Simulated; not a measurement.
CoPtO₂: several calculations on one system

## 1. Relaxation

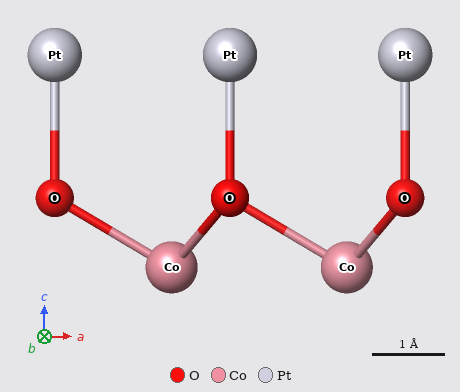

A slab of composition CoPtO₂ (cut from the R-3m phase), before the relaxation. The picture is a ball-and-stick view of the atoms within 4.2 Å of the atom that moves most (axes of the 2 × 3 repeat of the cell, outlined in the plane, without the vacuum), seen along the b axis.

Case: (0 0 1) slab, atoms relaxed. The slab is the (0 0 1) face of CoPtO2.

All numbers below come from DFT PBEsol, scalar-relativistic, plane waves, PAW.

Input
```yaml
crystal:
  lattice:
    - [2.8101831228, 0.0, 0.0]
    - [-1.4050915614, 2.4336899736, 0.0]
    - [0.0, 0.0, 24.8115356445]
  atoms:
    - { symbol: O, position: [0.0, 0.0, 0.3022787508] }
    - { symbol: Co, position: [0.3333333333, 0.6666666667, 0.3411004467] }
    - { symbol: O, position: [0.6666666667, 0.3333333333, 0.3799221426] }
    - { symbol: Pt, position: [0.6666666667, 0.3333333333, 0.4599740475] }
    - { symbol: O, position: [0.6666666667, 0.3333333333, 0.5400259525] }
    - { symbol: Co, position: [0.0, 0.0, 0.5788476484] }
    - { symbol: O, position: [0.3333333333, 0.6666666667, 0.6176693443] }
    - { symbol: Pt, position: [0.3333333333, 0.6666666667, 0.6977212492] }
basis:
  ecutwfc: 420
kpoints:
  mp_grid: { grid: [12, 12, 1] }
hamiltonian:
  xc: pbesol
scf:
  occupations: { method: gaussian, width: 0.1 }
output:
  forces: true
  eigenvalues: true
  write_density: true
  write_potential: true
  elf: true
  volumetric_format: npy
relax:
  adjacent_minimum: "off"
  f_tol: 0.02
  max_steps: 60
efield:
  axis: 3
  dipole_correction: true
  ramp_width: 0.04
```

Run as
```bash
dft run input.yaml --threads 1 --pin off --max-ram 2560MiB --backend cpu --events-out ev --progress --plain --runs-dir out
```

What does the optimiser find from here?

The largest move relative to the layer's centre is that of Pt8, 0.073 Å along the normal (+c). By element the largest moves are Pt 0.073 Å, Co 0.053 Å, O 0.028 Å. The lattice vectors keep their values. Near-neighbour distances that change, for instance: O7–Pt8 1.986 → 2.059 Å. Over 3 geometry steps the energy falls by 87.8 meV per cell of the calculation. Largest force component: 1.6 eV/Å at the start, 0.0058 eV/Å at the end.

After the run, drawn alike:

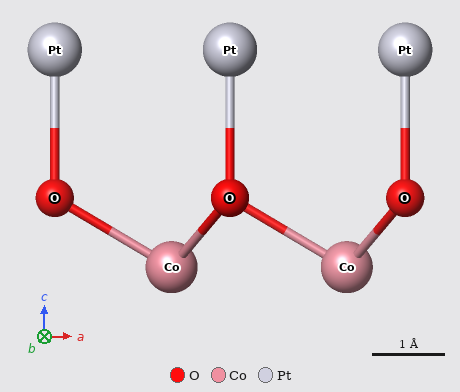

## 2. Relaxation

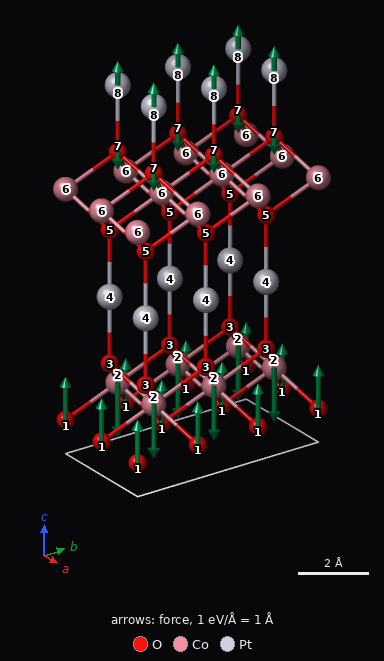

Starting geometry of a slab of composition CoPtO2 with the computed forces as green arrows. Style: ball-and-stick. Shown: the 2 × 3 repeat of the cell, outlined in the plane, without the vacuum, slightly off an axis.

Computed with DFT PBEsol, scalar-relativistic, plane waves, PAW; settings changed.

Input
```yaml
crystal:
  lattice:
    - [2.8101831228, 0.0, 0.0]
    - [-1.4050915614, 2.4336899736, 0.0]
    - [0.0, 0.0, 24.8115356445]
  atoms:
    - { symbol: O, position: [0.0, 0.0, 0.3022787508] }
    - { symbol: Co, position: [0.3333333333, 0.6666666667, 0.3411004467] }
    - { symbol: O, position: [0.6666666667, 0.3333333333, 0.3799221426] }
    - { symbol: Pt, position: [0.6666666667, 0.3333333333, 0.4599740475] }
    - { symbol: O, position: [0.6666666667, 0.3333333333, 0.5400259525] }
    - { symbol: Co, position: [0.0, 0.0, 0.5788476484] }
    - { symbol: O, position: [0.3333333333, 0.6666666667, 0.6176693443] }
    - { symbol: Pt, position: [0.3333333333, 0.6666666667, 0.6977212492] }
basis:
  ecutwfc: 420
kpoints:
  mp_grid: { grid: [12, 12, 1] }
hamiltonian:
  xc: pbesol
scf:
  occupations: { method: gaussian, width: 0.1 }
  eigensolver: { kind: davidson }
output:
  forces: true
  eigenvalues: true
relax:
  adjacent_minimum: "off"
  f_tol: 0.02
  max_steps: 60
efield:
  axis: 3
  dipole_correction: true
  ramp_width: 0.04
```

Command:
```bash
dft run input.yaml --threads 1 --pin off --max-ram 2560MiB --backend cpu --events-out ev --progress --plain --runs-dir out
```

**What follows when this structure is relaxed?**

It isn't relaxed: the largest force vector, on Co2, is 1.63 eV/Å. The final displacements follow the starting forces only in part (cosine between the two patterns 0.77). After 3 geometry steps the energy has fallen by 87.8 meV per cell of the calculation. The largest force component goes from 1.6 to 0.0051 eV/Å. The atom that moves furthest relative to the layer's centre is Pt8 (0.073 Å along the normal (+c)). By element the largest moves are Pt 0.073 Å, Co 0.053 Å, O 0.028 Å. The lattice vectors keep their values. Near-neighbour distances that change, for instance: O7–Pt8 1.986 → 2.059 Å, O1–Co2 1.887 → 1.847 Å, Co2–O3 1.887 → 1.906 Å, O5–Co6 1.887 → 1.895 Å. Among the angles between lasting bonds that change: O1–Co2–O3 180.0° → 176.9°, O1–Co2–O1 96.3° → 99.1°, Co2–O1–Co2 96.3° → 99.1°. Cost: 2 min on 1 thread of Intel(R) Xeon(R) Processor @ 2.70GHz, on a shared host, peak memory 0.49 GiB.

## 3. A change

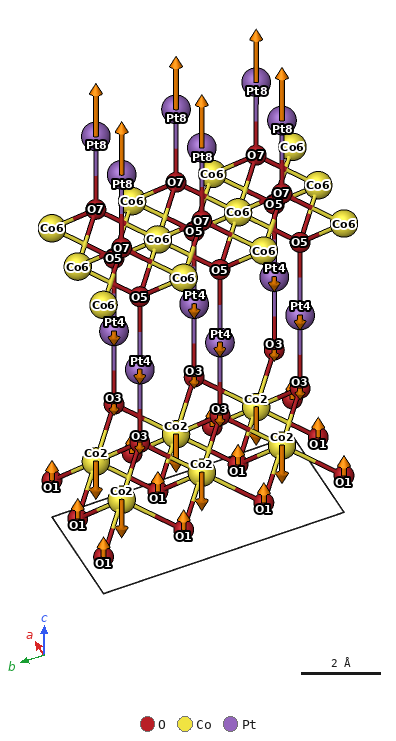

A (0 0 1) slab of CoPtO2 as cut from the relaxed bulk. The orange arrows show how the atoms are displaced, magnified 20 times. The picture is a ball-and-stick view of the 2 × 3 repeat of the cell, outlined in the plane, without the vacuum, seen from a free direction.

Method: DFT PBEsol, scalar-relativistic, plane waves, PAW. Set-up: plane-wave cutoff 420 eV; occupations gaussian; smearing width 0.1 eV; no spin polarisation. The k-mesh is chosen for each cell (12×12×6, 12×12×1).

### Describe the change and its computed effect.

The atoms of the slab are relaxed at the bulk's in-plane cell. The surface energy (mean of the two faces) falls from 2.19 to 2.09 J/m². The top spacing, between the Pt and O planes, goes from 1.99 to 2.06 Å (+3.7 %), the bottom one (O to Co) from 0.96 to 0.88 Å (−8.4 %). The cell stays as it was. The atom that moves furthest relative to the layer's centre is Pt8 (0.073 Å along the normal (+c)). Largest moves by element: Pt 0.073 Å, Co 0.053 Å, O 0.028 Å. Some distances before and after: O–Pt 1.986 → 1.981 to 2.059 Å, Co–O 1.887 → 1.847 to 1.906 Å.
